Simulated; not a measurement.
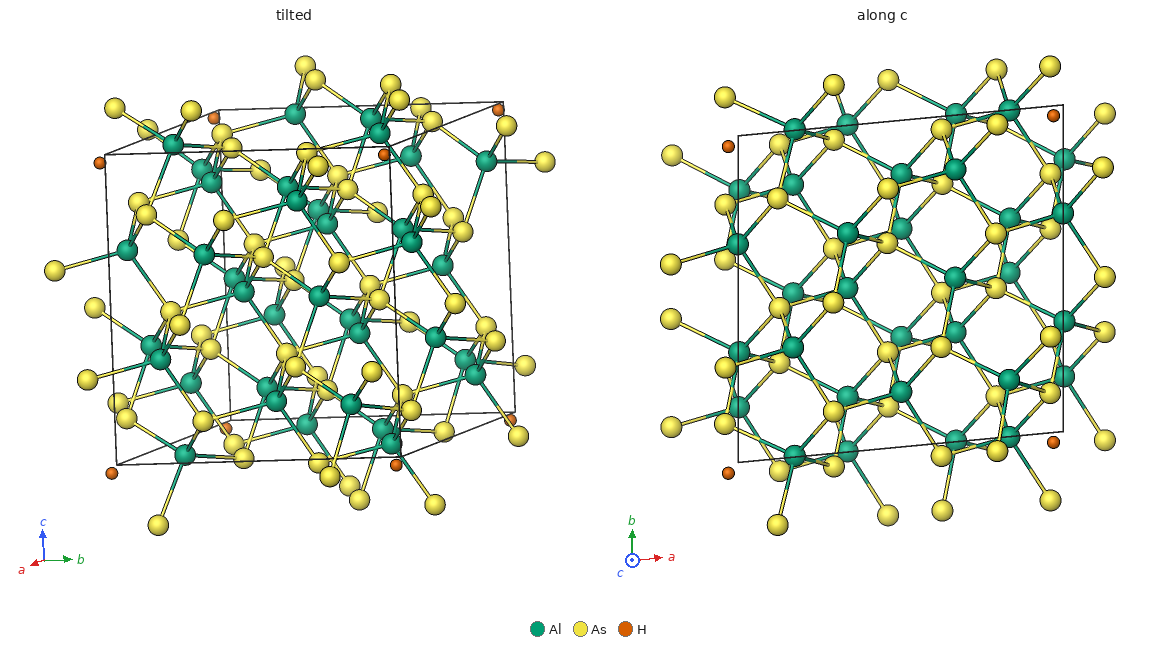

The crystal in a ball-and-stick representation, seen slightly off an axis and along the c axis. One simulation cell is framed, with atoms on its boundary repeated. A few atoms beyond the faces are included. Cell: a = 10.462 Å, b = 10.462 Å, c = 10.462 Å, α = 84.00°, β = 84.00°, γ = 84.00°.

Characterise what is shown.

- It has the composition Al24As24H.
- It belongs to space group R3 (No. 146) and has a rhombohedral (trigonal R) lattice.
- In the cell are 24 Al, 24 As, 1 H, which makes 1 formula unit.
- The coordination shell of Al holds four As in a tetrahedral arrangement at about 2.5 to 2.6 Å. Each As atom has four Al in a tetrahedral arrangement at about 2.5 to 2.6 Å around it.
- The bonds build a three-dimensional framework; H atoms get no bond from the drawing's distance rule.

Origin of the cell: a structure listed in the Materials Project, repeated into a supercell with a point defect put in. The atoms were relaxed in a fixed cell with DFT PBE, scalar-relativistic, plane waves, PAW.

The PBE relaxation behind this (49 atoms in its input) took 2.9 min (wall time) on 4 threads of virtual AMD Turin (Zen 5), with a peak memory of 2.9 GiB. The host was shared, so the time is rough. The program was a development build.
